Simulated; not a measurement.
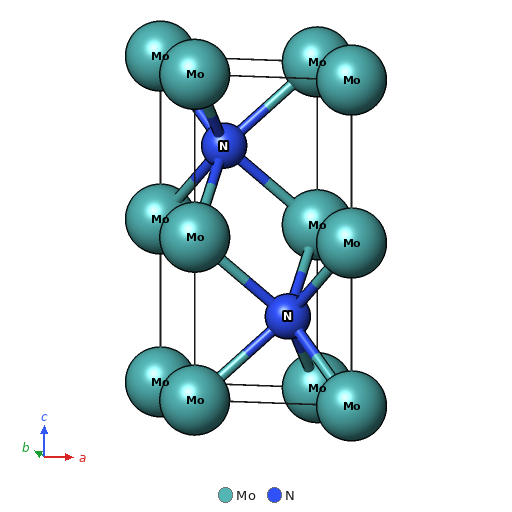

System: MoN, space group P6_3/mmc (No. 194). The picture shows the conventional cell.

Structure:
```
Mo N
1.0
     2.87051    0.00000    0.00000
    -1.43525    2.48593    0.00000
     0.00000    0.00000    5.70667
Mo N
2 2
Direct
  0.00000 0.00000 0.00000
  0.00000 0.00000 0.50000
  0.66667 0.33333 0.25000
  0.33333 0.66667 0.75000
```

How it was computed, with an electronic-structure code: volume and cell lengths of one structure relaxed by several density functionals; plane waves with PAW datasets, Γ-centred k mesh. All runs: no spin polarisation.

- occupations: Gaussian
- smearing width: 0.1 eV

The space group named is that of the starting cell.

What does the calculation give for the volume by functional? The cases: PBE; PBE+D3(BJ); PBEsol.

PBEsol gives 9.781 Å³/atom, PBE+D3(BJ) 9.842 Å³/atom and PBE 10.062 Å³/atom.

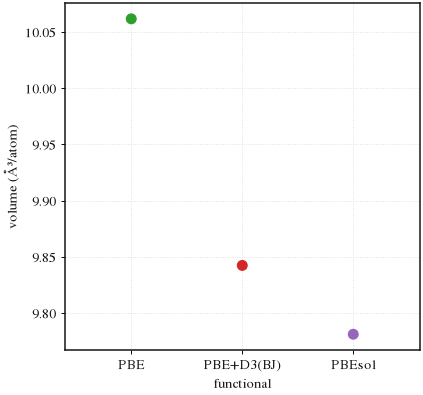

Wall times with 4 atoms in the input, where recorded: PBEsol cell relaxation, 32 s; PBE+D3(BJ) cell relaxation, 32 s; PBE cell relaxation, 35 s. They ran on one thread of Intel Xeon 6975P-C (Granite Rapids). Each time covers all that its run computed. The hosts were shared with other jobs. The program was a development build.
